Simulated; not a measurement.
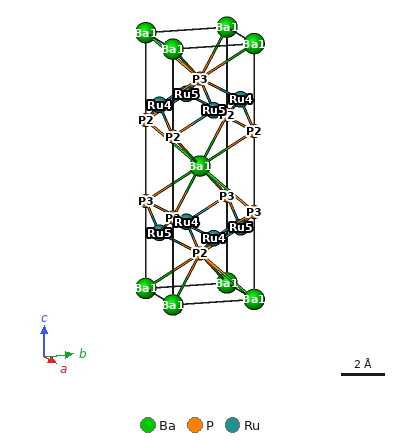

The structure (ball-and-stick view of the cell 2 times as large as that of the calculation, set on its symmetry axes, seen slightly off an axis; atoms are numbered from 1 in the order of the input).

**Mending a single-point calculation on BaRu₂P₂**

System: BaRu₂P₂ (5 atoms in the cell).
Method of the first run: DFT PBE, scalar-relativistic, plane waves, PAW.

The structure derives from a Materials Project entry. Text and figures count atoms from 1; the logs count them from 0 in places.

### Input, the first run
```yaml
crystal:
  lattice:
    - [-2.018371472, 2.018371472, 6.1546472309]
    - [2.018371472, -2.018371472, 6.1546472309]
    - [2.018371472, 2.018371472, -6.1546472309]
  atoms:
    - { symbol: Ba, position: [0.0, 0.0, 0.0] }
    - { symbol: P, position: [0.65823139, 0.65823139, 0.0] }
    - { symbol: P, position: [0.34176861, 0.34176861, 0.0] }
    - { symbol: Ru, position: [0.75, 0.25, 0.5] }
    - { symbol: Ru, position: [0.25, 0.75, 0.5] }
basis:
  ecutwfc: 420
kpoints:
  mp_grid: { grid: [6, 6, 6] }
hamiltonian:
  xc: pbe
scf:
  occupations: { method: gaussian, width: 0.1 }
  mixing: { mixing_beta: 0.3 }
  max_iter: 79
output:
  forces: true
  stress: true
  eigenvalues: true
```

Command:
```bash
dft run input.yaml --threads 1 --pin off --max-ram 1331MiB --backend cpu --events-out ev --progress --plain --runs-dir out
```

Hardware: 1 CPU thread, shared host.

### Output (the first run)
```
Error: YAML parse error: error: line 20 column 13: unknown field `mixing_beta`, expected one of algorithm, preconditioner, beta, beta_mag, beta_mag_transverse, tau, ndim, q_tf, eps_inf, rho_ref, vacuum_switching, restart, globalisation, spin_hold, negative_modes
  --> <input>:20:13
   |
18 | scf:
19 |   occupations: { method: gaussian, width: 0.1 }
20 |   mixing: { mixing_beta: 0.3 }
   |             ^ unknown field `mixing_beta`, expected one of algorithm, preconditioner, beta, beta_mag, beta_mag_transverse, tau, ndim, q_tf, eps_inf, rho_ref, vacuum_switching, restart, globalisation, spin_hold, negative_modes
21 |   max_iter: 79
22 | output:
   |
```

What should be changed in this input?

The program refused the input: “YAML parse error: error: line 20 column 13: unknown field `mixing_beta`, expected one of algorithm, preconditioner, beta, beta_mag, beta_mag_transverse, tau, ndim, q_tf, eps_inf, rho_ref, vacuum_switching, restart, globalisation, spin_hold, negative_modes --> <input>:20:13 | 18 | scf: 19 | occupations: { method: …”

A run of the same system that converges differs from this input as follows (lines with − go, lines with + come):
```diff
-  mixing: { mixing_beta: 0.3 }
```

### Output, shortened to warnings, some set-up lines, iterations and results (the second run)
```
Basis set: ecut = 420 eV, 1961 PW (Γ), FFT grids on a1+a3, a2+a3, a3, exchange–correlation on 54×54×96 points (8 copies of the dense FFT grid, shifted against one another)
Symmetry: 16 space group operations
k-points: 30 of 216
Initial density: superposition of atomic densities (neutral atoms: chi_scale 0, normalization atom), corrected by the library's trained network
[...]
SCF iter   1: F=—  HF=-19223.061865 eV  |F-HF|=—  |Δ(HF+E_count)|=         —  Δρ=2.70e-3  dr2=1.17e-2  ethr=1.77e-3  ⟨swp⟩=7.5  Hψ=4564  notcnv=0
SCF iter   2: F=—  HF=-19223.061611 eV  |F-HF|=—  |Δ(HF+E_count)|=   2.54e-4  Δρ=1.60e-3  dr2=2.72e-3  ethr=2.26e-5  ⟨swp⟩=2.1  Hψ=1907  notcnv=0
SCF iter   3: F=—  HF=-19223.061583 eV  |F-HF|=—  |Δ(HF+E_count)|=   2.76e-5  Δρ=6.26e-4  dr2=1.04e-3  ethr=5.24e-6  ⟨swp⟩=2.5  Hψ=1680  notcnv=0
SCF iter   4: F=—  HF=-19223.061535 eV  |F-HF|=—  |Δ(HF+E_count)|=   4.79e-5  Δρ=3.51e-4  dr2=2.70e-4  ethr=2.01e-6  ⟨swp⟩=1.1  Hψ=924  notcnv=0
SCF iter   5: F=—  HF=-19223.061509 eV  |F-HF|=—  |Δ(HF+E_count)|=   2.62e-5  Δρ=7.83e-5  dr2=1.71e-5  ethr=5.19e-7  ⟨swp⟩=2.0  Hψ=1189  notcnv=0
SCF iter   6: F=—  HF=-19223.061529 eV  |F-HF|=—  |Δ(HF+E_count)|=   2.01e-5  Δρ=2.37e-5  dr2=2.01e-6  ethr=3.30e-8  ⟨swp⟩=2.0  Hψ=1439  notcnv=0
SCF iter   7: F=—  HF=-19223.061529 eV  |F-HF|=—  |Δ(HF+E_count)|=   3.23e-7  Δρ=1.03e-5  dr2=2.82e-7  ethr=3.86e-9  ⟨swp⟩=2.1  Hψ=1588  notcnv=0
SCF iter   8: F=-19223.061529 eV  HF=-19223.061529 eV  |F-HF|=2.62e-8  |Δ(HF+E_count)|=   3.00e-8  Δρ=3.92e-6  dr2=3.28e-8  ethr=1.92e-10  ⟨swp⟩=10.0  Hψ=4850  notcnv=0
SCF 1 converged in 8 iterations: F = -19223.061529 eV  dr2 = 3.28e-8
SCF converged after 8 iterations
Free energy (F): -19223.061529 eV
Harris-Foulkes:  -19223.061529 eV  (|F-HF|=2.62e-8)
Internal energy: -19223.050217 eV  (E = F + TS)
E sigma→0 (E₀):  -19223.055873 eV
Entropy (-TS):   -0.011312 eV (-2.262 meV/atom)
Fermi energy:    13.214486 eV
--- Per-component energies (eV) ---
  E_band       = -369.369595
  E_kinetic    = 1350.466575
  E_local      = -5633.421495  (includes V_loc(G=0)·N_el)
  E_nonlocal   = 812.332323
  E_hartree    = 2169.772986
  E_xc         = -676.590617
  E_vxc        = -741.557409  (∫ρ·V_xc dr)
  E_paw        = -13287.743497  (= ΣΔE_a)
  E_vpaw       = -496.722054  (= ΣTr[D̂ρ^β])
  E_aug_tail   = -0.000361  (compensation charges beyond the density's cutoff)
  E_ewald      = -3957.866131
  E_smearing   = -0.011312  (= −TS)
  E_closure    = 0.000000  (closes the sum)
  Σ components = -19223.061529   (vs F -19223.061529, Δ=0.00e0)
--- Forces (eV/Å), atoms counted from 1 ---
  atom   1  Ba    -0.00000000     0.00000000     0.00000000
  atom   2  P     -0.00000000    -0.00000000    -0.39933537
  atom   3  P      0.00000000     0.00000000     0.39933537
  atom   4  Ru    -0.00000000    -0.00000000     0.00000000
  atom   5  Ru     0.00000000    -0.00000000     0.00000000
  max |Σ_I F_I| component: 1.11e-16 eV/Å
--- Stress (GPa, compression-positive) ---
        1.983140       0.000000      -0.000000
        0.000000       1.983140       0.000000
        0.000000       0.000000       0.765764
  P = ⅓ Tr σ = 1.5773 GPa (15.773 kbar)
```

### The two runs side by side

| quantity | the first run | the second run |
| --- | --- | --- |
| outcome | refused | converged |
| free energy per atom (eV) | – | −3844.6123 |
| gap on the mesh (eV) | – | 0.00 |
| pressure (GPa) | – | 1.58 |
| volume per atom (Å³) | – | 20.06 |
| largest force (eV/Å) | – | 0.399 |
| SCF iterations | – | 8 |
| irreducible k-points | – | 30 |
| plane waves at Γ | – | 1961 |
